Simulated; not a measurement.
Take the following structure.

```
CELL_PARAMETERS angstrom
3.94169 0.00000 0.00000
-1.97085 3.41361 0.00000
0.00000 0.00000 6.48550
ATOMIC_POSITIONS crystal
Zn 0.33333 0.66667 0.00073
Zn 0.66667 0.33333 0.50073
Se 0.33333 0.66667 0.37427
Se 0.66667 0.33333 0.87427
```

### Give a crystallographic description of this input.

The formula is ZnSe. Space group: P6_3mc (No. 186). Lattice: primitive hexagonal. Prototype: wurtzite. Cell content 2 Zn, 2 Se; Z = 2. About every Zn there are four Se in a tetrahedral arrangement at 2.42 Å. The coordination shell of Se holds four Zn in a tetrahedral arrangement at 2.42 Å. The bonds build a three-dimensional framework.

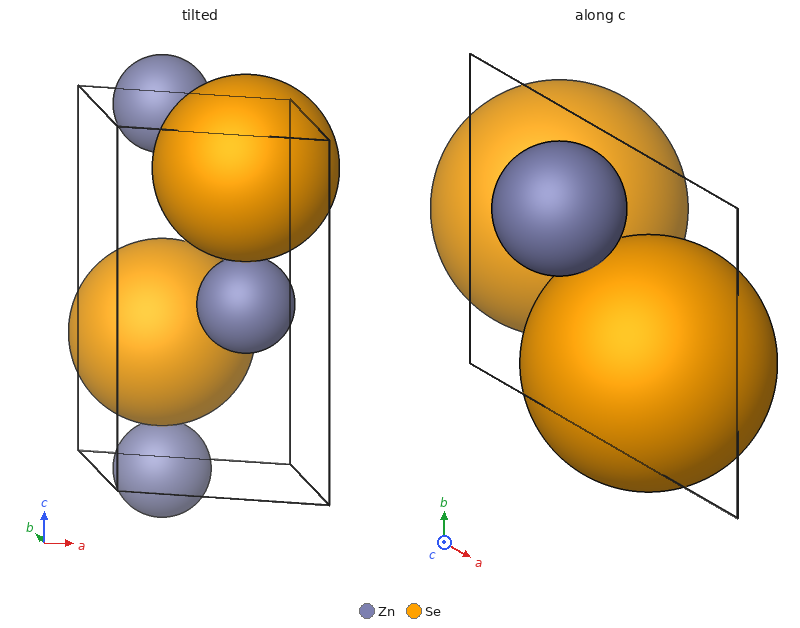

Space-filling drawing of the structure, looking slightly off an axis and along the c axis. Lines trace the edges of the conventional unit cell. Colours: zinc blue, selenium orange.

Provenance: a structure listed in the Materials Project. Earlier steps of the study may have refined or changed the cell and positions. It was run through an electronic-structure code as a DFT input.

Run time: the run behind this (4 atoms in its input, 2 SCF iterations) took 18 s of wall time on one thread of Intel Xeon 6975P-C (Granite Rapids), with a peak memory of 0.59 GiB. The host was shared, and the program was a development build.
